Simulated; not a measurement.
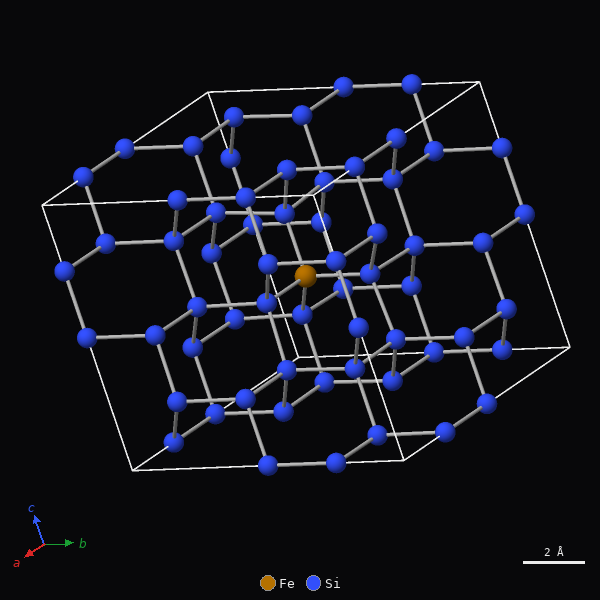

An orthographic ball-and-stick view of the structure, from a general direction. The edges of the supercell are marked. The host is Si, in a cell of 32 sites, and the cell carries a charge of -1.

Spot the defect.

Iron on a silicon site (a substitutional impurity). It is bonded to four Si in a tetrahedral arrangement at about 2.2 Å.

The calculation used an electronic-structure code, DFT PBEsol, scalar-relativistic, plane waves, PAW, with cutoff 420 eV, a 3×3×3 mesh of k-points, Gaussian smearing of 0.02 eV, collinear spins.

Does the defect carry a magnetic moment?

Yes, 1.0 μB in the cell.

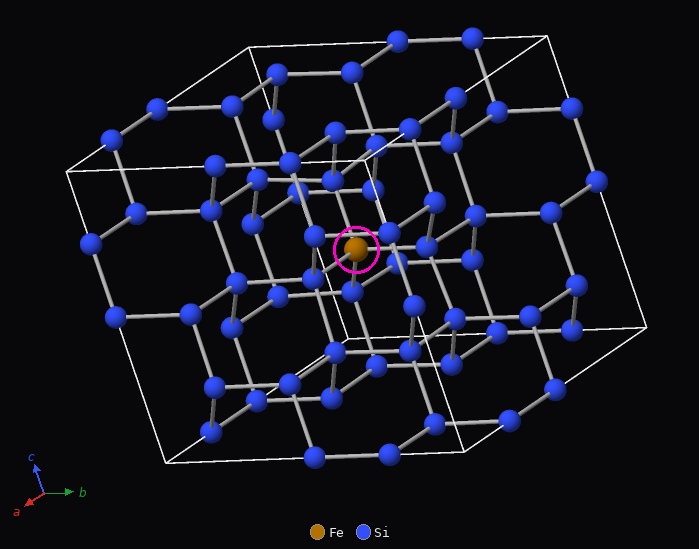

The same cell with a ring at the defect's site.

The atoms were relaxed in the host's cell with DFT PBEsol, scalar-relativistic, plane waves, PAW.

Run time: a run of the PBEsol relaxation behind this (32 atoms in its input) took 58 s of wall time on 4 threads of Arm Neoverse V2, with a peak memory of 1.8 GiB. The machine was shared, and the program was a development build.
